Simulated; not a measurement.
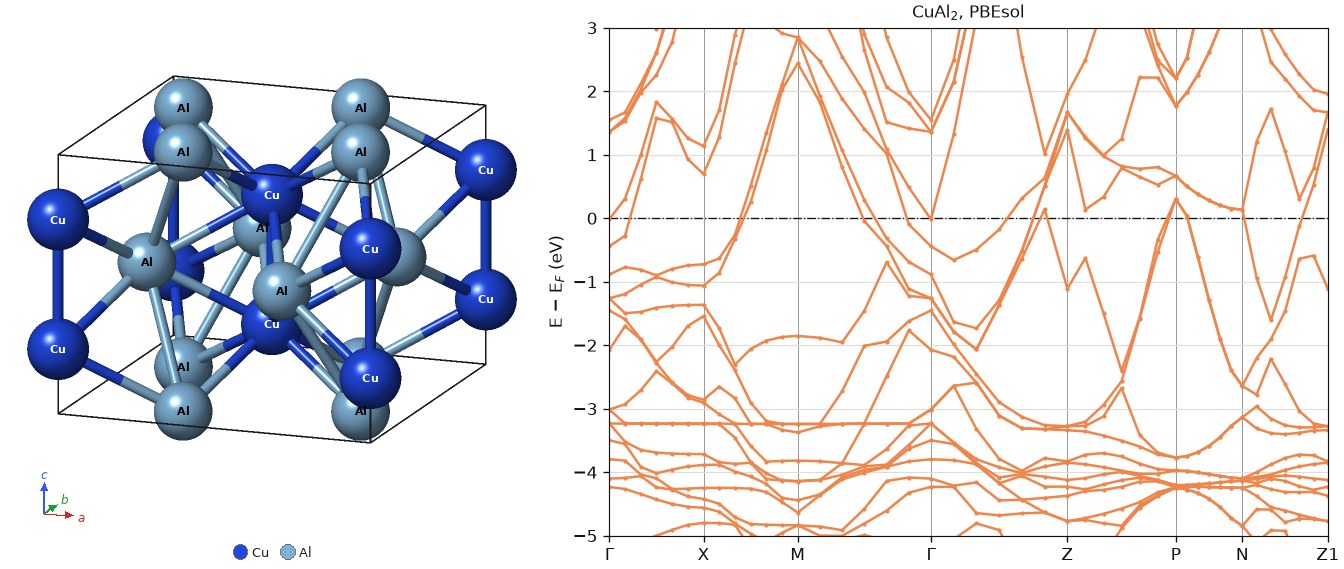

Band structure, beside the structure. Energies are counted from the Fermi level. The path runs straight from each named point to the next. The path has few k points, so lines between them are rough.

This input was run:

```yaml
crystal:
  lattice:
    - [-3.0335, 3.0335, 2.4385]
    - [3.0335, -3.0335, 2.4385]
    - [3.0335, 3.0335, -2.4385]
  atoms:
    - { symbol: Cu, position: [0.25, 0.25, 0.0] }
    - { symbol: Cu, position: [0.75, 0.75, 0.0] }
    - { symbol: Al, position: [0.3419, 0.1581, 0.5] }
    - { symbol: Al, position: [0.8419, 0.3419, 0.1838] }
    - { symbol: Al, position: [0.6581, 0.8419, 0.5] }
    - { symbol: Al, position: [0.1581, 0.6581, 0.8162] }
kpoints:
  mp_grid: { grid: [7, 7, 7] }
  band_path:
    path:
      - [0.0, 0.0, 0.0]
      - [0.0, 0.0, 0.5]
      - [-0.5, 0.5, 0.5]
      - [0.0, 0.0, 0.0]
      - [0.4115464914, 0.4115464914, -0.4115464914]
      - [0.25, 0.25, 0.25]
      - [0.0, 0.5, 0.0]
      - [-0.4115464914, 0.5884535086, 0.4115464914]
    npoints: 6
scf:
  occupations: { method: fermi_dirac, width: 0.05 }
hamiltonian:
  xc: pbesol
  pseudopotentials: { kind: all_electron, lapw: { basis_error: 0.002 } }
output:
  forces: true
  stress: true
  eigenvalues: true
```

System: CuAl2, space group I4/mcm, 6 atoms in the primitive cell.

Computed with an electronic-structure code: PBEsol, all-electron LAPW, no spin polarisation, no spin-orbit coupling, 7×7×7 k mesh, Fermi-Dirac smearing of 0.05 eV.

### Metal, semiconductor or insulator?

A metal: bands cross the Fermi level along this path.

### Which levels at N lie nearest to the Fermi level?

At N the nearest levels lie 2.64 eV below and 0.14 eV above the Fermi level.

The cell is at −3 GPa in this functional. Bands are joined in order of energy, so crossings between the computed points show as kinks or gaps. In reduced coordinates of the cell that was run, X is (0, 0, 0.5), M is (−0.5, 0.5, 0.5), Z is (0.412, 0.412, −0.412), P is (0.25, 0.25, 0.25), N is (0, 0.5, 0) and Z1 is (−0.412, 0.588, 0.412).

The PBEsol band structure behind this (6 atoms in its input) took 24 s of wall time on 4 threads of Arm Neoverse V1, with a peak memory of 0.67 GiB. The command was `dft run input.yaml --threads 4 --pin off --max-ram 12288MiB --backend cpu --events-out ev --progress --plain --runs-dir out`. The host was shared, and the program was a development build.
